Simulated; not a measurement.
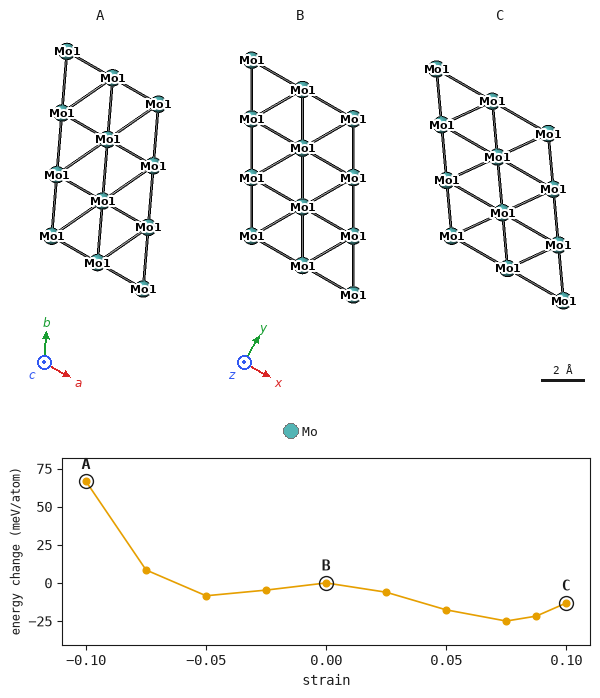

A scan of a crystal of Mo (P6/mmm): the cell is strained along x and oppositely along y, with the atoms kept at their fractional coordinates. x, y and z are the Cartesian axes of the input. The lettered frames are marked on the plot. The picture is a ball-and-stick view of the cell of the calculation, repeated 2 × 3 × 3 with one cell outlined, seen along the c axis.

These are results of DFT PBEsol, scalar-relativistic, plane waves, PAW, not measurements. Settings: plane-wave cutoff 420 eV; k-point mesh 18 × 18 × 18; occupations gaussian; smearing width 0.15 eV; no spin polarisation. Energies (free energies at the smearing named) are counted from the cell as listed in its source, which wasn't relaxed.

### Read off the main features of the energy profile.

The lowest computed point lies at the strain 0.075 (−25.0 meV/atom). Further local minima among the points: −0.05 (−8.4 meV/atom). A local maximum lies at 0.00 (0.0 meV/atom). The end points stand at 66.5 meV/atom (−0.10) and −13.2 meV/atom (0.10). The unrelaxed reference is under a pressure of −3.7 GPa. The distortion takes the space group from P6/mmm to Cmmm. At the strain −0.10 the cell of the drawing goes a 2.736 → 2.462 Å, b 2.736 → 2.882 Å, γ 120.0° → 115.3°.

The computed points:

| strain | energy change (meV/atom) |
| --- | --- |
| −0.1000 | 66.5 |
| −0.0750 | 8.5 |
| −0.0500 | −8.4 |
| −0.0250 | −4.7 |
| 0.0000 | 0.0 |
| 0.0250 | −6.1 |
| 0.0500 | −17.6 |
| 0.0750 | −25.0 |
| 0.0875 | −21.7 |
| 0.1000 | −13.2 |

Timing: 10 of the runs behind this (PBEsol single point) took 1.4 to 24 s of wall time each (median 17 s), on one thread of AMD EPYC 9R45 (Zen 5) or Intel Xeon Platinum 8259CL (Skylake/Cascade Lake). Launch command: `dft run input.yaml --threads 1 --pin off --max-ram 2560MiB --backend cpu --events-out ev --progress --plain --runs-dir out`. The hosts were shared with other jobs. The program was a development build.
